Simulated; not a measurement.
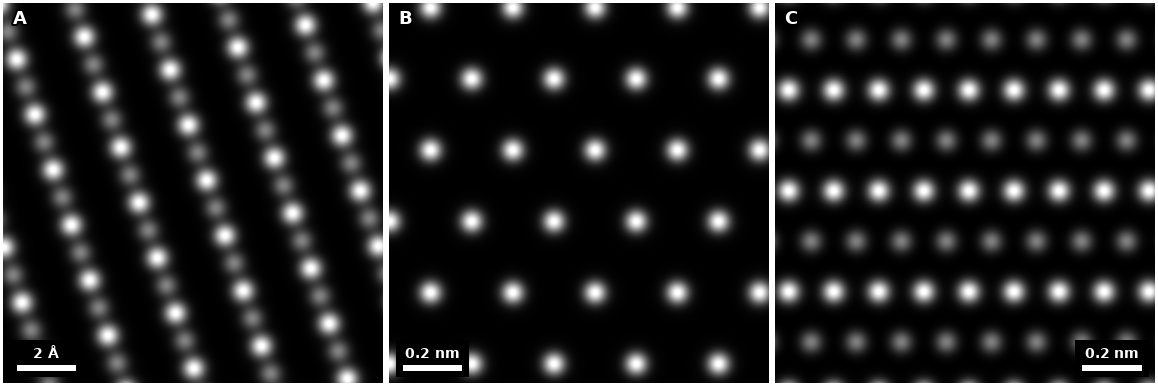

Three views of YbPd (Pm-3m, No. 221) along different zone axes. Simulation: incoherent imaging, intensity Z^1.7 per atom, probe width 0.61 Å, thin sample. The probe carries 15 % of its weight in a tail 2.5 times as wide. Atomic positions: the input geometry of a calculation.

```
CELL_PARAMETERS angstrom
3.44700 0.00000 0.00000
0.00000 3.44700 0.00000
0.00000 0.00000 3.44700
ATOMIC_POSITIONS crystal
Pd 0.00000 0.00000 0.00000
Yb 0.50000 0.50000 0.50000
```

Match the panels to the zone axes [111], [210] and [211].

A is [211]: projected cell 1.99 × 2.44 Å, 90°, plane group p2mm. B is [111]: projected cell 2.81 × 2.81 Å, 120°, plane group p6mm. C is [210]: projected cell 1.54 × 3.45 Å, 90°, plane group p2mm.

The run behind this (2 atoms in its input) took 4.2 s of wall time on 2 threads (processor not recorded). The program was a development build.
